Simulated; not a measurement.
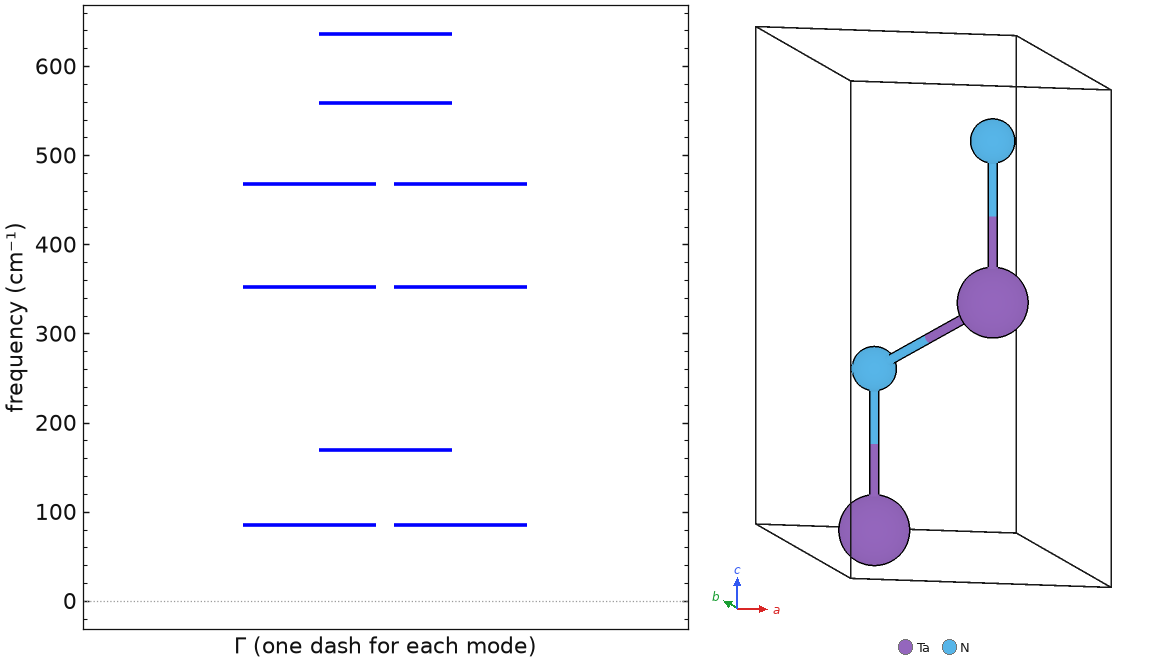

The plot gives the computed zone-centre optical phonon frequencies (the three acoustic modes are left out) for TaN, space group P6_3mc (No. 186). The conventional cell is drawn beside the plot.

The given structure:
```yaml
crystal:
  lattice:
    - [3.15419, 0.00000, 0.00000]
    - [-1.57710, 2.73161, 0.00000]
    - [0.00000, 0.00000, 6.09970]
  atoms:
    - { symbol: Ta, position: [0.33333, 0.66667, 0.03011] }
    - { symbol: Ta, position: [0.66667, 0.33333, 0.53011] }
    - { symbol: N, position: [0.33333, 0.66667, 0.35489] }
    - { symbol: N, position: [0.66667, 0.33333, 0.85489] }
```

Calculation: harmonic phonon frequencies at the zone centre with atoms at rest in the given cell, without the long-range term of polar modes, the three translations left out, imaginary frequencies are negative; plane waves with PAW datasets, Γ-centred k mesh. Level: PBE, no spin polarisation.

- wave cutoff: 420 eV
- k mesh: 18×18×8
- occupations: Fermi–Dirac
- smearing width: 0.15 eV
- pressure: 0 GPa
- phonon method: linear response

This calculation gives: highest mode 636.5 cm⁻¹ and lowest optical mode 84.8 cm⁻¹.

Now the cell is compressed by 2.0 % in volume, to 12.88 Å³/atom, with its shape relaxed. Predict the effect.

The highest mode rises from 636.5 to 661.0 cm⁻¹ (+3.8 %) and the lowest optical mode falls from 84.8 to 81.0 cm⁻¹ (−4.5 %). The shift of the highest mode amounts to a Grüneisen parameter of 1.87.

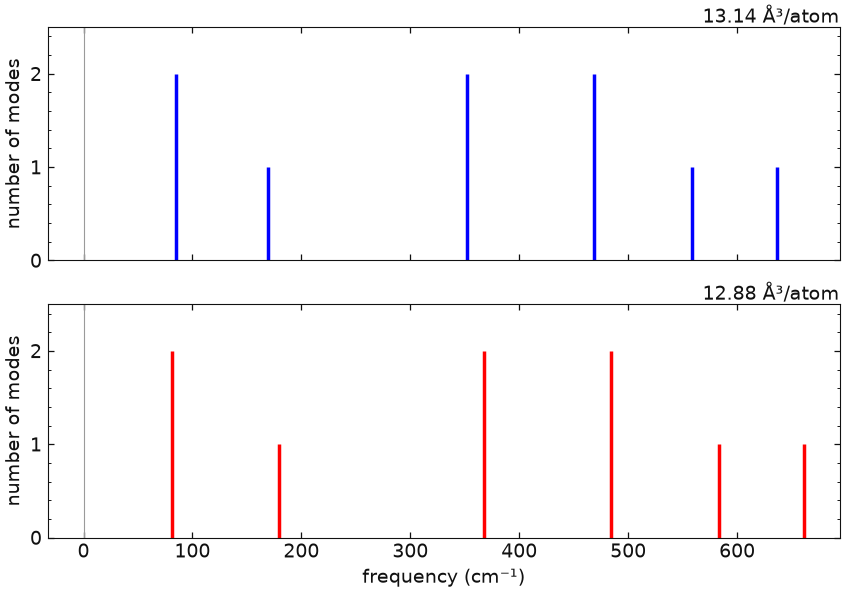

The two results together.

For both, limits of the calculation: metal sensitive to the k mesh.

Of two timed runs behind this (PBE phonon), the shorter needed 10 min of wall time and the longer 12 min, on one thread of Intel Xeon Platinum 8375C (Ice Lake). Launch command: `dft run input.yaml --threads 1 --pin off --max-ram 3072MiB --backend cpu --events-out ev --progress --plain --runs-dir out`. The hosts were shared with other jobs. The program was a development build.
